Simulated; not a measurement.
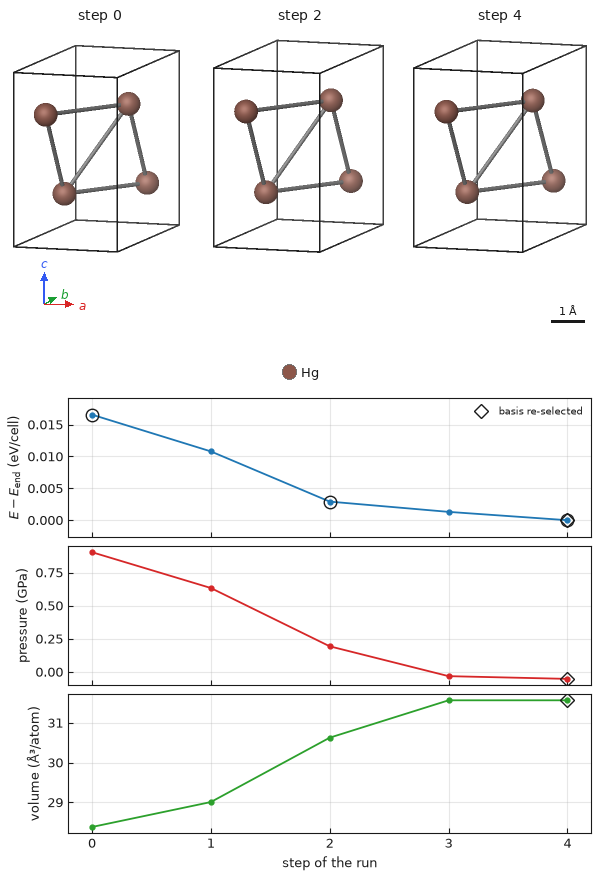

Frames of a relaxation of crystalline Hg (set up in P2_1/m), marked on the history of the run. The picture is a ball-and-stick view of the conventional cell (2 times the calculation's cell), seen slightly off an axis. Lengths and directions refer to the drawn axes.

These are results of an electronic-structure code, DFT PBE, scalar-relativistic, plane waves, PAW, not measurements. Settings: plane-wave cutoff 420 eV; k-point mesh 12 × 6 × 12; occupations gaussian; smearing width 0.1 eV; no spin polarisation; cell and atoms relaxed; force threshold 0.02 eV/Å; at most 70 steps.

**What happens along the run?**

After 3 accepted moves (4 points after the start) the energy has fallen by 16.6 meV per cell of the calculation. The largest force component goes from 0.012 to 0.0036 eV/Å. The pressure goes from 0.90 to −0.05 GPa. The SCF was repeated once at an unchanged geometry on a basis and grid sized afresh for the cell, which shifted the energy by 1.3 meV per cell of the calculation at most. The largest moves relative to the cell, 0.073 Å, are those of Hg atoms. The drawn cell changes as follows: a 3.413 → 3.587 Å (+5.1 %), b 6.048 → 6.244 Å (+3.2 %), c 5.499 → 5.638 Å (+2.5 %), γ 89.9° → 90.0°; the volume changes by +11.2 %. Among the contacts that change: Hg–Hg 3.308 → 3.482 Å, Hg–Hg 3.413 → 3.587 Å, Hg–Hg 3.469 → 3.600 Å, Hg–Hg 3.443 → 3.510 Å. The space group (tolerance 0.01 Å) goes from P2_1/m (No. 11) to Cmcm (No. 63). The run took 44 s on 2 threads of Arm Neoverse V2, on a shared host, peak memory 0.58 GiB. Energy changes below include the shifts from bases selected anew. From step 0 to 2: Hg atoms move most (0.03 Å), volume +7.9 %, energy −13.6 meV per cell of the calculation. From step 2 to 4: Hg atoms move most (0.04 Å), volume +3.1 %, energy −2.9 meV per cell of the calculation.

```
step  E − E(0), meV/atom  largest force component, eV/Å  pressure, GPa  volume, Å³/atom                      note
   0                0.00                         0.0121           0.90           28.382                          
   1               -2.88                         0.0110           0.63           29.009                          
   2               -6.82                         0.0091           0.19           30.627                          
   3               -7.63                         0.0036          -0.03           31.566                          
   4               -8.28                         0.0036          -0.05           31.566  same geometry, new basis
```
